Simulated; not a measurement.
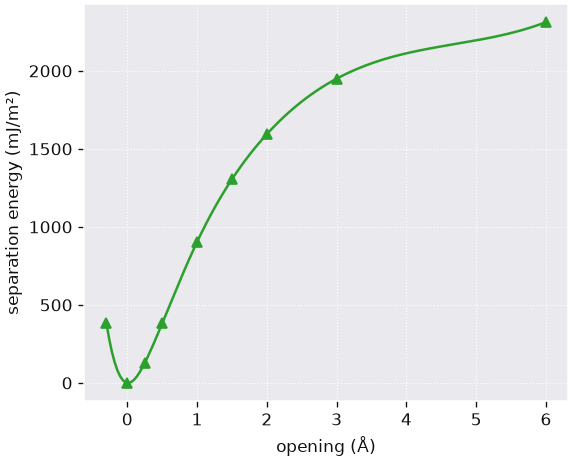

Plotted: separation energy against opening for BaTiO₃, space group Amm2 (No. 38).

Structure:
```yaml
crystal:
  lattice:
    - [0.00000, 2.89056, -2.91590]
    - [-3.97239, 0.00000, 0.00000]
    - [0.00000, 8.67167, 8.74770]
  atoms:
    - { symbol: Ba, position: [0.98840, 0.00000, 0.92072] }
    - { symbol: Ba, position: [0.98840, 0.00000, 0.25405] }
    - { symbol: Ba, position: [0.98840, 0.00000, 0.58738] }
    - { symbol: Ti, position: [0.47219, 0.50000, 0.09279] }
    - { symbol: Ti, position: [0.47219, 0.50000, 0.42612] }
    - { symbol: Ti, position: [0.47219, 0.50000, 0.75945] }
    - { symbol: O, position: [0.51271, 0.00000, 0.07928] }
    - { symbol: O, position: [0.51271, 0.00000, 0.41261] }
    - { symbol: O, position: [0.51271, 0.00000, 0.74595] }
    - { symbol: O, position: [0.02363, 0.50000, 0.08124] }
    - { symbol: O, position: [0.02363, 0.50000, 0.41457] }
    - { symbol: O, position: [0.02363, 0.50000, 0.74790] }
    - { symbol: O, position: [0.50684, 0.50000, 0.24231] }
    - { symbol: O, position: [0.50684, 0.50000, 0.57564] }
    - { symbol: O, position: [0.50684, 0.50000, 0.90897] }
```

Computed with an electronic-structure code: rigid opening of a crystal across a plane by lengthening cell vector c along the normal, one cut a cell, unrelaxed, by plane-wave density functional theory with PAW datasets, free energies less that of the undisturbed cell; scalar-relativistic. Level: PBE, no spin polarisation.

```
          setting                          value
      wave cutoff                         420 eV
           k mesh                          7×7×3
      occupations                       Gaussian
   smearing width                        0.05 eV
          k shift         (0, 0, 0) (mesh steps)
            start                        relaxed
height of the cut  0 (fraction of cell vector c)
```

From this curve and the settings, what does the calculation give for the traction and gap on the k mesh at the same points?

The traction goes from −31.42 GPa at opening −0.30 Å to 0.52 GPa at 6.00 Å, not monotonically, with a high of 10.92 GPa at 0.50 Å. The gap on the k mesh is zero at opening 3.00 Å and 6.00 Å and open elsewhere, at most 2.463 eV at 0.00 Å.

```tsv
opening (Å)	traction (GPa)	gap on the k mesh (eV)
-0.30	-31.42	2.343
0.00	-0.02	2.463
0.25	8.66	2.258
0.50	10.92	2.014
1.00	9.38	1.452
1.50	6.79	0.867
2.00	4.91	0.320
3.00	2.48	0.000
6.00	0.52	0.000
```

Limits of the calculation: gap closes along the scan on a mesh chosen for the insulator; no spin polarisation, a magnetic state may lie lower; odd k mesh can miss points on the zone edge.

Timing: 9 of the runs behind this (PBE single point; inputs of 15 atoms) needed 55 s to 2.3 min of wall time each (median 77 s), on 2 threads of Intel Xeon at 2.5 GHz (Skylake/Cascade Lake). Launch command: `dft run input.yaml --threads 2 --pin off --max-ram 5120MiB --backend cpu --events-out ev --progress --plain --runs-dir out`. The hosts were shared, and the program was a development build.
